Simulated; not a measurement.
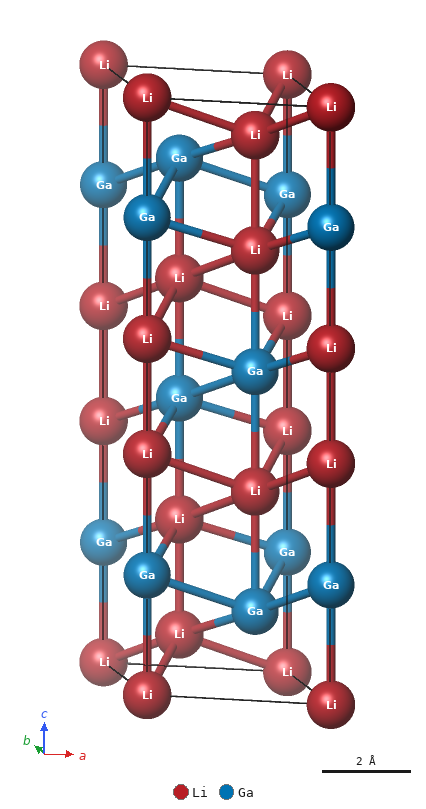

We look at a ball-and-stick model of the crystal slightly off an axis. The edges of the conventional unit cell are marked.

Li3Ga2, space group R-3m (No. 166), a = 4.372 Å, b = 4.372 Å, c = 13.815 Å, α = 90.00°, β = 90.00°, γ = 120.00°. The starting point was a structure as deposited in the Crystallography Open Database. Earlier steps of the study may have refined or changed the cell and positions. It was run through an electronic-structure code as a DFT input.

This one geometry was computed with an electronic-structure code (DFT, plane waves, PAW) at four levels of theory: r2SCAN, LDA, PBE with spin-orbit coupling and PBE.

**Which level gives the highest pressure at this volume, and what does that say about its equilibrium volume?**

Highest: PBE with spin-orbit coupling (0.0 GPa) and PBE (0.0 GPa), which points to the largest equilibrium volume. Lowest, with the smallest volume: LDA (-3.7 GPa). Levels within 0.5 GPa of each other can't be told apart.

**How does the band gap change with the level of theory?**

All levels give a metal.

**Collect the results in a table.**

| level | cutoff (eV) | k-mesh of the run's cell | gap (eV) | pressure (GPa) |
| --- | --- | --- | --- | --- |
| r2SCAN | 500 | 12×12×12 | metal | -1.1 |
| LDA | 420 | 12×12×12 | metal | -3.7 |
| PBE with spin-orbit coupling | 420 | 12×12×12 | metal | 0.0 |
| PBE | 420 | 12×12×12 | metal | 0.0 |

Gaps are taken on the k-mesh or band path of each run.

Wall time of the runs with 5 atoms in the input: PBE single point, 94 s; LDA single point, 1.7 min; r2SCAN single point, 2.9 min; PBE single point with spin-orbit coupling, 3.8 min. They ran on one thread of Arm Neoverse V2 (where recorded). The times give a sense of scale, and aren't a controlled comparison. Some hosts were shared, and the program was a development build.
